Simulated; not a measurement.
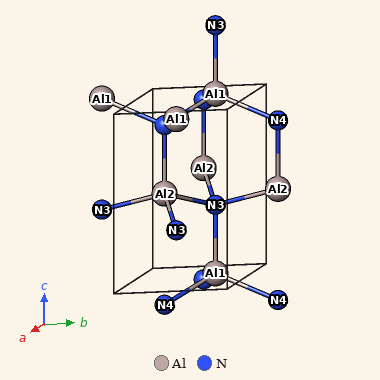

Four computed energy maps of cells of AlN. The picture above is the structure of the first map.

Map 1

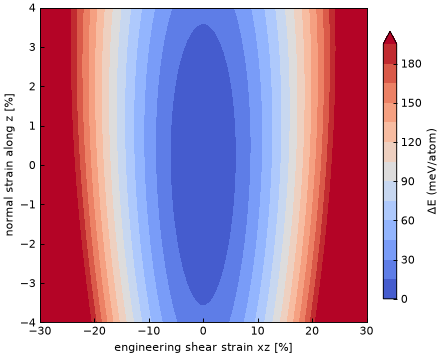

AlN (P6_3mc, No. 186; 4 atoms in the cell). The energy is mapped over two homogeneous strains (x along [1 0 0], y along [1 2 0], z along [0 0 1] of the conventional cell). Coordinates scanned: (1) engineering shear strain xz; (2) normal strain along z. Relaxed at each point: the atoms inside the fixed cell. The scan uses a 5 × 5 grid; 15 points were computed and 10 follow by symmetry. Points are written as (first, second). Energies: meV/atom, counted from the lowest grid point. Level of theory: DFT PBE, scalar-relativistic, plane waves, PAW. Settings: cutoff 520 eV, k-mesh 9×9×6 in the order of the run's cell vectors, gaussian smearing 0.05 eV, no spin polarisation.

Drawn: filled contours, one colour for all values above the top of the scale. Between grid points the surface is interpolated.

Map 2

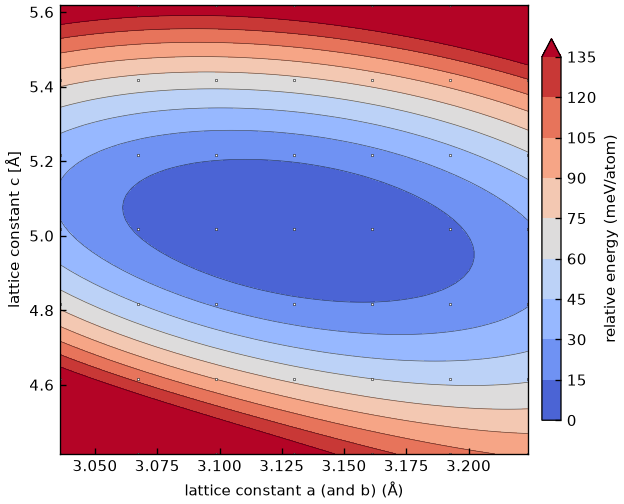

AlN (P6_3mc, No. 186; 4 atoms in the cell). The energy is mapped over the lattice constants a and c of the conventional cell. First axis: lattice constant a (and b). Second axis: lattice constant c. Relaxed at each point: the atoms inside the fixed cell. The grid has 7 × 7 points. Points are written as (first, second). Energies: meV/atom, counted from the lowest grid point. The calculation used an electronic-structure code, DFT PBE, scalar-relativistic, plane waves, PAW. Settings: cutoff 520 eV, k-mesh 9×9×6 in the order of the run's cell vectors, gaussian smearing 0.05 eV, no spin polarisation.

Drawn: filled contours, dots at the grid points, one colour for all values above the top of the scale. Between grid points the surface is interpolated.

Map 3

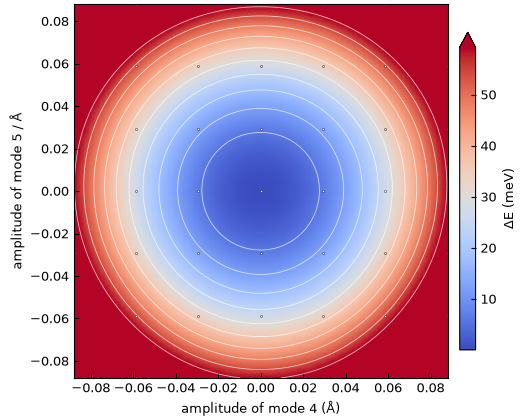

AlN (P6_3mc, No. 186; 4 atoms in the cell). The energy is mapped over two normal modes frozen in (zone-centre modes of the 4-atom cell of this scan). Coordinates scanned: (1) amplitude of mode 4 (237 cm⁻¹), largest displacement; (2) amplitude of mode 5 (237 cm⁻¹), largest displacement. Nothing is relaxed (the cell and all other modes fixed). The scan uses a 7 × 7 grid; 28 points were computed and 21 follow by symmetry. Points are written as (first, second). Energies are in meV per cell, from the lowest grid point. Method: DFT PBE, scalar-relativistic, plane waves, PAW. Settings: cutoff 520 eV, k-mesh 9×9×6 in the order of the run's cell vectors, gaussian smearing 0.05 eV, no spin polarisation.

Drawn: a smooth colour map with a few white contour lines, dots at the grid points, one colour for all values above the top of the scale. Between grid points the surface is interpolated.

Map 4

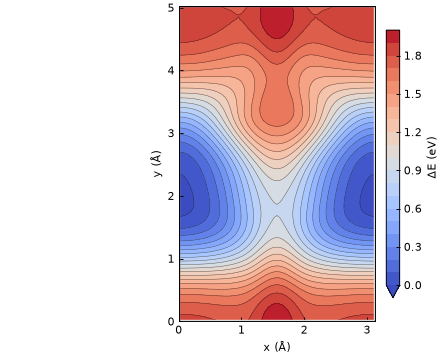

F on an AlN(100) slab cut from the P6_3mc phase, its upper half relaxed before the scan (8 atoms of substrate and one adsorbate in a 1 × 1 cell). 
- F is moved over the surface cell; relaxed at each place: the height of the adsorbate's atoms; substrate rigid; the origin of the map has the adsorbate above N8.
- Places are given modulo a cell vector. The map is drawn in real space over the plane of the surface.
- The grid has 6 × 6 points; 24 points were computed and 12 follow by symmetry.
- Energies: eV, counted from the lowest grid point.
- With one adsorbate in each 1 × 1 cell, its nearest image is 3.1 Å away, so neighbouring adsorbates interact.
- Theory: DFT PBE, scalar-relativistic, plane waves, PAW. Settings: cutoff 420 eV, k-mesh 9×6×1, gaussian smearing 0.05 eV, spin-polarised.

In the figure: filled contours, the outline of one cell of the plane. Between grid points the surface is interpolated.

### What does each map show?

Map 1: The lowest grid point is at (0 %, 0 %). No other kind of well shows on this grid. The highest grid point, (−30 %, −4 %), lies 388 meV/atom above the lowest. The gap on the k-mesh is 4.0 eV at the lowest point and runs from 2.3 to 4.1 eV over the map.
Map 2: The lowest grid point is at (3.130 Å, 5.017 Å). It is the only kind of minimum in the scanned range. The highest grid point, (3.036 Å, 4.415 Å), lies 265 meV/atom above the lowest. Round the minimum the valley is somewhat tilted: raising lattice constant a (and b) shifts the best value of lattice constant c downwards (coupling k₁₂/√(k₁₁k₂₂) about 0.3). The gap on the k-mesh is 4.0 eV at the lowest point and runs from 2.5 to 4.9 eV over the map.
Map 3: The lowest grid point is at (0.000 Å, 0.000 Å). No other kind of well shows on this grid. The highest grid point, (−0.088 Å, −0.088 Å), lies 123 meV above the lowest. The gap on the k-mesh is 4.0 eV at the lowest point and runs from 3.9 to 4.0 eV over the map.
Map 4: The lowest grid point is at the top site over a surface Al atom, (0/6, 2/6) of the cell vectors. It is the only kind of minimum in the scanned range. The highest grid point, the trough between two rows of top atoms, over a third-layer N atom, (3/6, 0/6) of the cell vectors, lies 1.99 eV above the lowest. On the interpolated surface the easiest way out of the lowest well to its copy in the next cell or period passes a barrier of about 0.93 eV, counted from the interpolated bottom of the well. At the lowest point the adsorbate has 1 Al at 1.73 Å as nearest neighbours, at the highest 2 N at 2.32 Å. Its relaxed height above the top atom is 1.54 Å at the lowest and 1.72 Å at the highest point.

### Maps 1, 2, 3 start from a relaxed reference structure. Do they show a way to lower its energy?

No. In each of them the reference is the lowest point, within the accuracy of the grid, so it is stable against the distortions scanned (other distortions weren't tried).

PAW datasets: the set soft_1.

Cost: 4 timed runs behind this (inputs of 4 to 9 atoms) took 5.8 to 42 min of wall time each, on 1 to 2 threads of various Arm Neoverse and Intel Xeon processors. Launch command of the longest: `dft run input.yaml --threads 2 --pin off --max-ram 6144MiB --backend cpu --events-out ev --progress --plain --runs-dir out`. The hosts were shared, and the program was a development build.
